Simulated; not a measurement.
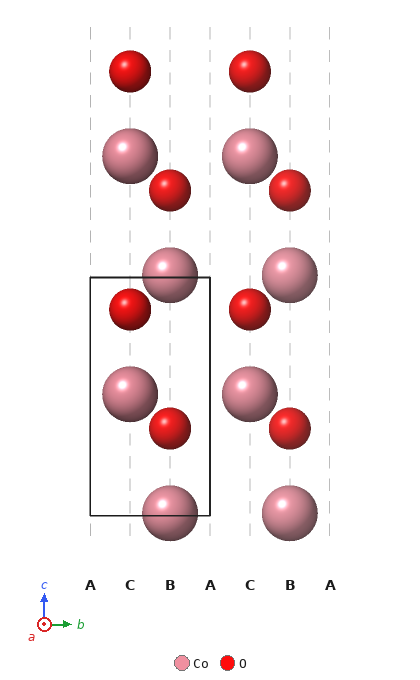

The picture looks along a close-packed row of the hexagonal mesh; c points upwards. The dashed lines mark the three columns A (0, 0), B (1/3, 2/3) and C (2/3, 1/3). The sequence starts with the first layer at or above the cell's origin.

The compound is CoO, taken as the geometry relaxed with the program, DFT PBEsol, scalar-relativistic, plane waves, PAW.

Question: Read off the stacking sequence over one period.

Answer: Co(B) – O(B) – Co(C) – O(C) (four layers in 5.25 Å).

Question: How are the O layers alone stacked?

Answer: O layers alone: BC, the hexagonal close-packed type.

Question: Which positions between or in the O layers do the other atoms fill?

Answer: Co: two tetrahedral sites, counted in one hexagonal cell.

Question: What short polytype symbol fits?

Answer: Polytype symbol 2H, the symbol of a tetrahedral polytype (number of double layers in the repeat and lattice).
